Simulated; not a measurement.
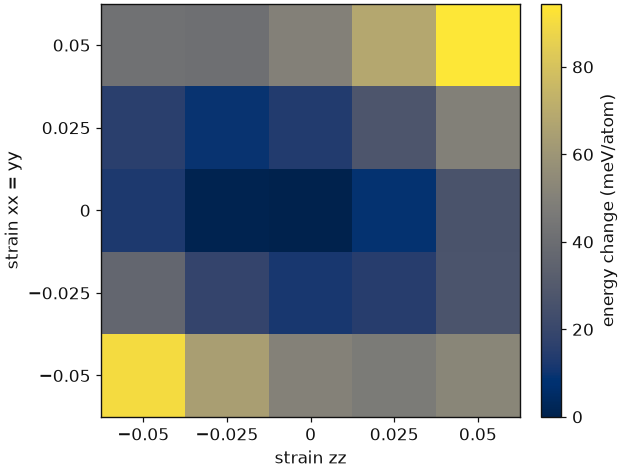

The plot gives the computed map of the energy change over strain zz and strain xx = yy.

How it was computed, with an electronic-structure code: biaxial strain in the xy plane and strain along z of a crystal, fractional coordinates fixed, by plane-wave density functional theory with PAW datasets, free energies less that of the undisturbed cell, pressure positive in compression. Level: PBE, no spin polarisation.

### For which of these solids was it computed?
A. Pd, Fm-3m (No. 225), 14.7 Å³/atom
B. Y, P6_3/mmc (No. 194), 33.2 Å³/atom
C. CsPbBr₃, Pm-3m (No. 221), 40.5 Å³/atom

B, Y: energy change from 0.00 meV/atom to 94.41 meV/atom. The others give: Pd, energy change from −13 meV/atom to 368 meV/atom; CsPbBr₃, energy change from −12 meV/atom to 137 meV/atom.

For CsPbBr₃, limits of the calculation: reference crystal is not relaxed.

For Pd, limits of the calculation: reference crystal is not relaxed.

For Y, limits of the calculation: reference crystal is not relaxed.

Run times: 71 of the runs behind this (PBE single point) took 2.5 to 18 s of wall time each (median 7.8 s), on one thread of Arm Neoverse V1. Launch command: `dft run input.yaml --threads 1 --pin off --max-ram 2560MiB --backend cpu --events-out ev --progress --plain --runs-dir out`. The hosts were shared, and the program was a development build.
